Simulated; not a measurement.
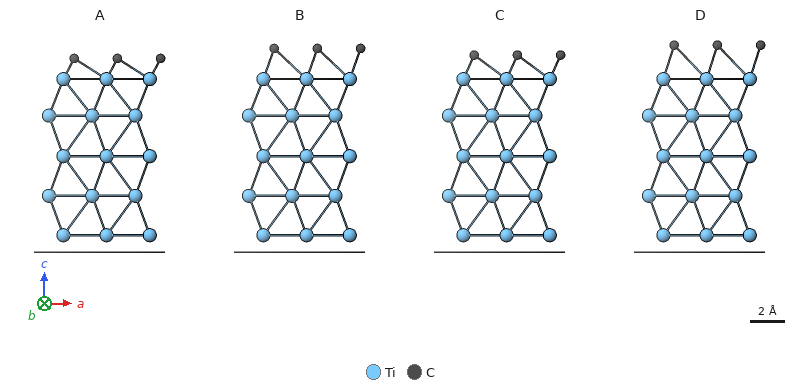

4 geometries from one constrained relaxation of a slab of composition Ti5C (cut from the P6_3/mmc phase), in shuffled order. A ball-and-stick model of the 3 × 2 repeat of the cell, outlined in the plane, without the vacuum, seen along the b axis.

Case: C over the place (1/4, 2/4) of the surface cell, its height relaxed. The slab is the (0 0 1) face of Ti with C on it. 5 atoms are held fixed.

All numbers below come from DFT r2SCAN, scalar-relativistic, plane waves, PAW. Settings: plane-wave cutoff 500 eV; k-point mesh 12 × 12 × 1; occupations gaussian; smearing width 0.1 eV; no spin polarisation; dipole correction; atoms relaxed in a fixed cell; force threshold 0.02 eV/Å; at most 25 steps.

**Put them in the order of the run, from the start to the converged end.**

D, B, C, A. They are steps 0, 1, 3, 6, at +1.465 eV per cell of the calculation, +1.005 eV per cell of the calculation, +0.166 eV per cell of the calculation relative to the last. After 5 accepted moves (6 points after the start) the energy has fallen by 1.465 eV per cell of the calculation. The largest force component left free by the constraints goes from 2.4 to 0.0075 eV/Å. 1 step only repeated the SCF at the same geometry. The C atom moves most: 0.78 Å along the normal (−c). Ti stays in place. The lattice vectors keep their values. Among the contacts that change: C–Ti 2.370 → 1.760 Å, C–Ti 2.788 → 2.292 Å. Bond angles that change, for instance: Ti–C–Ti 68.8° → 91.9°, Ti–C–Ti 63.5° → 79.7°.

Limits of the set-up: the periodic images lie only 2.9 Å apart, so the values are limited by the cell's size.

Timing: the r2SCAN relaxation behind this (6 atoms in its input) needed 4 min on 2 threads of Intel Xeon Platinum 8488C (Sapphire Rapids), with a peak memory of 1.1 GiB. Command: `dft run input.yaml --threads 2 --pin off --max-ram 5120MiB --backend cpu --events-out ev --progress --plain --runs-dir out`. The host was shared, so the time is rough. The program was a development build.
